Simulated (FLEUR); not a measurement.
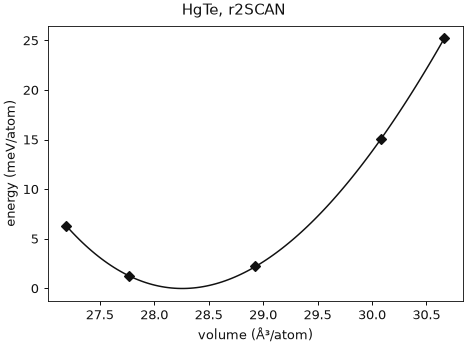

The plot gives the computed energy against volume for HgTe, space group I-4m2 (No. 119).

Structure:
```cif
data_structure
_symmetry_space_group_name_H-M 'P 1'
_symmetry_Int_Tables_number 1
_cell_length_a 4.5807
_cell_length_b 4.5807
_cell_length_c 4.5807
_cell_angle_alpha 96.655
_cell_angle_beta 96.655
_cell_angle_gamma 140.194
_cell_volume 57.86
loop_
_atom_site_label
_atom_site_type_symbol
_atom_site_fract_x
_atom_site_fract_y
_atom_site_fract_z
_atom_site_occupancy
Hg1 Hg 0.75000 0.25000 0.50000 1
Te1 Te 0.00000 0.00000 0.00000 1
```

Calculation (FLEUR MaX-R8.1 (later development tree)): all-electron LAPW DFT, no spin polarisation; energies at scaled volumes of the given cell, shape and fractions fixed, counted from the fit's minimum, third-order Birch-Murnaghan fit. Level: r2SCAN.

k mesh 10×10×10; occupations Fermi–Dirac; smearing width 0.05 eV; potentials all electron; program settings basis FLAPW, kmax 4.1 1/bohr.

This calculation gives: equilibrium volume 28.26 Å³/atom and bulk modulus 46.6 GPa.

Now the level changes from r2SCAN to SCAN. Predict the effect.

The equilibrium volume falls from 28.26 to 27.23 Å³/atom (−3.6 %) and the bulk modulus rises from 46.6 to 50.5 GPa (+8.4 %).

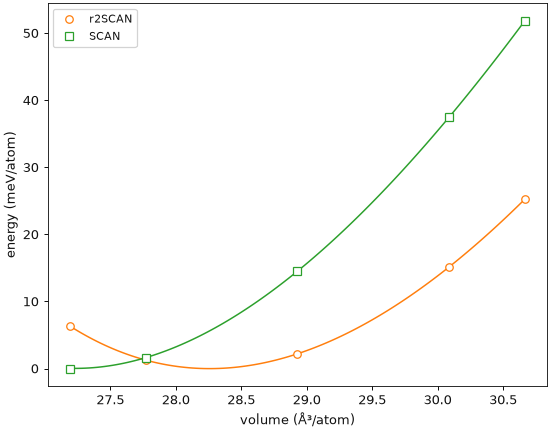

The two results together.

For r2SCAN, limits of the calculation: spin-orbit coupling left out, heavy elements; shape and atomic fractions are frozen while scaling, which makes layered, chain and framework solids too stiff.

For SCAN, limits of the calculation: the fit and the printed pressures don't fully agree, or the minimum lies near the end of the range; spin-orbit coupling left out, heavy elements; shape and atomic fractions are frozen while scaling, which makes layered, chain and framework solids too stiff.

V0 and the bulk modulus come from third-order Birch–Murnaghan fits.
